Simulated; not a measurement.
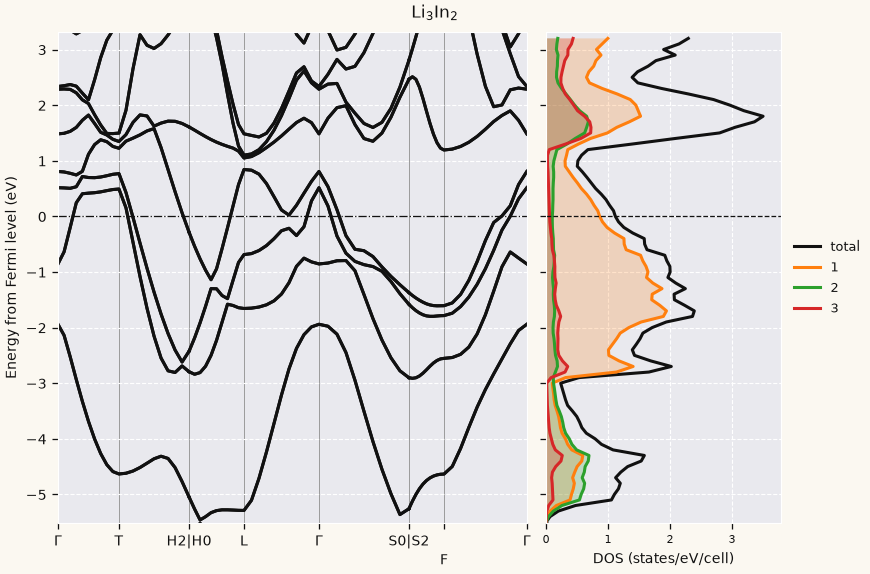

Band structure and density of states. Energies are counted from the Fermi level. The partial curves are projected on Löwdin-orthogonalised atomic shells.

The material is Li₃In₂, space group R-3m (No. 166), 5 atoms in the cell.

Computed with an electronic-structure code: DFT PBE, spin-orbit coupling, plane waves, PAW, 9×9×9 k mesh, 420 eV cutoff, Gaussian smearing of 0.1 eV.

Q: Assign each number in the legend. The candidates: In 5p, In 5s, Li 2s.

A: 1 is In 5p; 2 is In 5s; 3 is Li 2s.

Q: Does this material conduct, going by its bands?

A: A metal: 6 spinor bands cross the Fermi level along this path (the two partners of a degenerate pair count as two).

Run time: the PBE single point with spin-orbit coupling behind this (5 atoms in its input) took 3.1 min (wall time) on one thread of Intel Xeon Platinum 8175M (Skylake/Cascade Lake). The host was shared, and the program was a development build.
